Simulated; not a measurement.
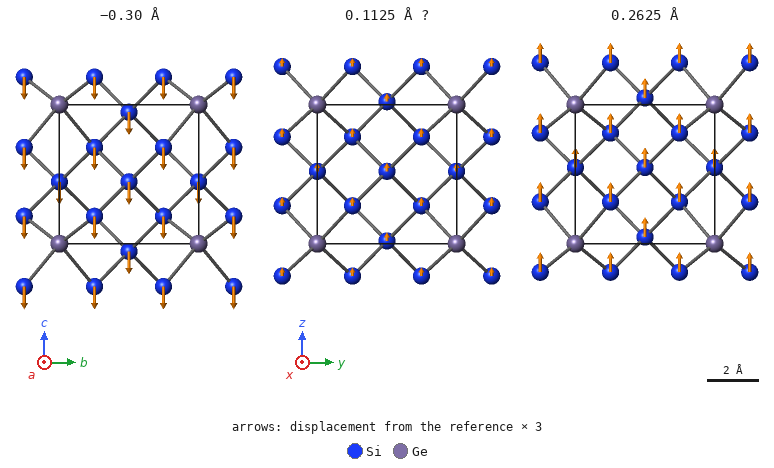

A scan of solid Si₇Ge (P-43m): the whole Si sublattice is shifted rigidly, along Cartesian [0 0 1], all else fixed. Style: ball-and-stick. Shown: the cell of the calculation, along the a axis. Orange arrows: displacements from the reference.

Theory: DFT r2SCAN, scalar-relativistic, plane waves, PAW. Settings: plane-wave cutoff 500 eV; k-point mesh 6 × 6 × 6; occupations gaussian; smearing width 0.05 eV; no spin polarisation. Energies (free energies at the smearing named) are counted from the relaxed crystal.

```json
{"displacement (Å)": "−0.3000", "ΔE (meV/cell)": "577"}
{"displacement (Å)": "−0.1500", "ΔE (meV/cell)": "148"}
{"displacement (Å)": "0.0000", "ΔE (meV/cell)": "0"}
{"displacement (Å)": "0.0375", "ΔE (meV/cell)": "9"}
{"displacement (Å)": "0.0750", "ΔE (meV/cell)": "37"}
{"displacement (Å)": "0.1125", "ΔE (meV/cell)": "?"}
{"displacement (Å)": "0.1875", "ΔE (meV/cell)": "230"}
{"displacement (Å)": "0.2250", "ΔE (meV/cell)": "329"}
{"displacement (Å)": "0.2625", "ΔE (meV/cell)": "445"}
```

Estimate the missing energy from the other rows, and compare with the calculation.

Answer. A straight line between the two neighbours gives 101 meV/cell. A cubic through the four nearest rows (0.0375, 0.0750, 0.1875, 0.2250) gives, with Lagrange weights, (−0.3000)(9) + (1.0000)(37) + (0.5000)(230) + (−0.2000)(329) = 84 meV/cell. The calculation gives 83 meV/cell, so the cubic is 1 meV/cell too high and the straight line 18 meV/cell too high, as the curve bends upwards here.

The whole profile:

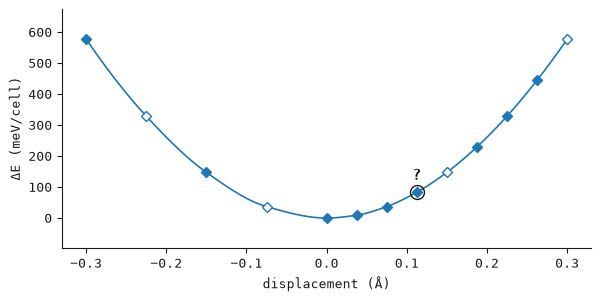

Cost: 9 of the runs behind this (r2SCAN single point; inputs of 8 atoms) took 11 to 22 s of wall time each (median 16 s), on 2 threads of virtual AMD Turin (Zen 5). Launch command: `dft run input.yaml --threads 2 --pin off --max-ram 5120MiB --backend cpu --events-out ev --progress --plain --runs-dir out`. The hosts were shared, so the times are rough. The program was a development build.
